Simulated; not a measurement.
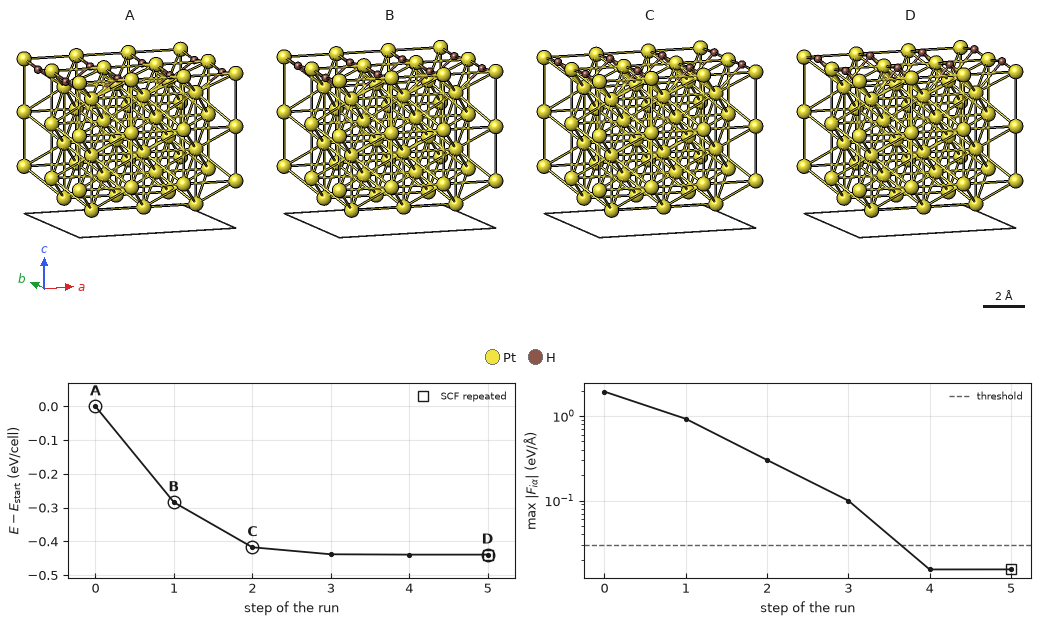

Frames of a constrained relaxation of a slab of composition HPt$_{6}$ (cut from the Fm-3m phase), marked on the history of the run. Style: ball-and-stick. Shown: the 3 × 2 repeat of the cell, outlined in the plane, without the vacuum, slightly off an axis.

Case: H put at a bridge Pt-Pt site. The slab is the (1 1 0) face of Pt with H on it. 3 atoms are held fixed.

Method: DFT PBEsol, scalar-relativistic, plane waves, PAW. Set-up: plane-wave cutoff 420 eV; k-point mesh 10 × 7 × 1; occupations gaussian; smearing width 0.1 eV; no spin polarisation; dipole correction; atoms relaxed in a fixed cell; force threshold 0.03 eV/Å; at most 70 steps.

### What happens along the run?

The largest move is that of the H atom, 0.54 Å along the normal (+c). By element the largest moves are H 0.54 Å, Pt 0.09 Å. The lattice vectors keep their values. Among the contacts that change: H–Pt 1.678 → 2.048 Å, Pt–Pt 2.676 → 2.752 Å, Pt–Pt 2.677 → 2.726 Å, Pt–Pt 2.848 → 2.827 Å. Bond angles that change, for instance: Pt–H–Pt 111.3° → 85.1°, Pt–H–Pt 93.9° → 85.4°. After 4 accepted moves (5 points after the start) the energy has fallen by 0.439 eV per cell of the calculation. Largest force component left free by the constraints: 1.9 eV/Å at the start, 0.015 eV/Å at the end. 1 step only repeated the SCF at the same geometry. Cost: 3.1 min on 2 threads of Arm Neoverse V2 (shared host), peak memory 0.69 GiB. From step 0 to 1: the H atom moves most (0.19 Å), energy −0.284 eV per cell of the calculation. From step 1 to 2: the H atom moves most (0.19 Å), energy −0.133 eV per cell of the calculation. From step 2 to 5: the H atom moves most (0.15 Å), energy −21.8 meV per cell of the calculation.

Limits of the set-up: the periodic images lie only 2.8 Å apart, so the values are limited by the cell's size.
